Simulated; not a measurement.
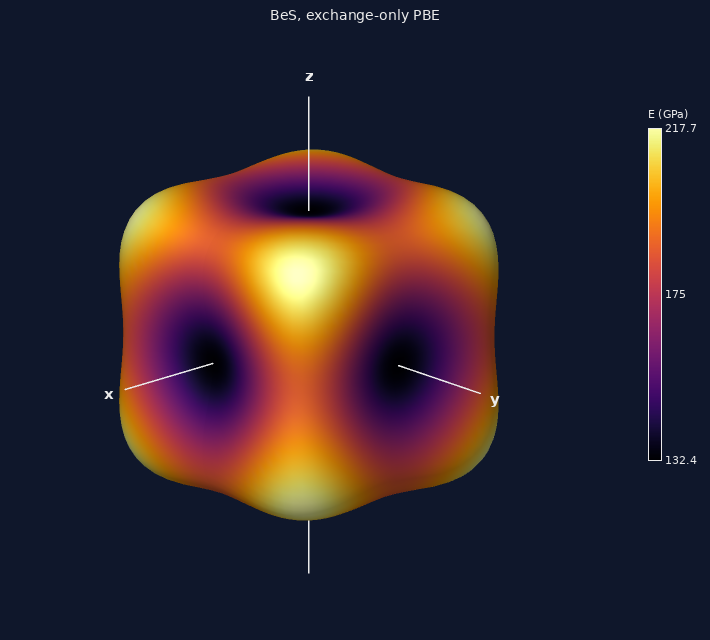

Plotted: Young's modulus as a surface whose radius and colour give its value in each direction for BeS, space group F-43m (No. 216).

Starting cell:
```xyz
2
Lattice="0.0000 2.4250 2.4250 2.4250 0.0000 2.4250 2.4250 2.4250 0.0000" Properties=species:S:1:pos:R:3 pbc="T T T"
S     1.2125    1.2125    1.2125
Be    0.0000    0.0000    0.0000
```

Method: plane-wave DFT, no spin polarisation; elastic constants in Voigt order on the axes of the given cell. Level: exchange-only PBE.

k mesh 7×7×7; occupations fixed; potentials SPMS NC; wave cutoff 707.5 eV; density cutoff 2830 eV; program settings xc grid level 2, xc grid task forces.

Q: How anisotropic is Young's modulus?

A: Over all directions E runs from 132 to 218 GPa, a ratio of 1.64.

Q: What is E along the Cartesian axes and along their diagonal?

A: E is 132 GPa along x, y and z alike, and 218 GPa along the body diagonal x + y + z.

Note: cell stressed by over 3 GPa; the functional was run on potentials made for another functional.

The run behind this (2 atoms in its input) took 15 s of wall time on 2 threads of Arm Neoverse V1, with a peak memory of 0.32 GiB. Command: `dft run input.yaml --threads 2 --pin off --max-ram 5120MiB --backend cpu --events-out ev --progress --plain --runs-dir out`. The host was shared, so the time is rough. The program was a development build.
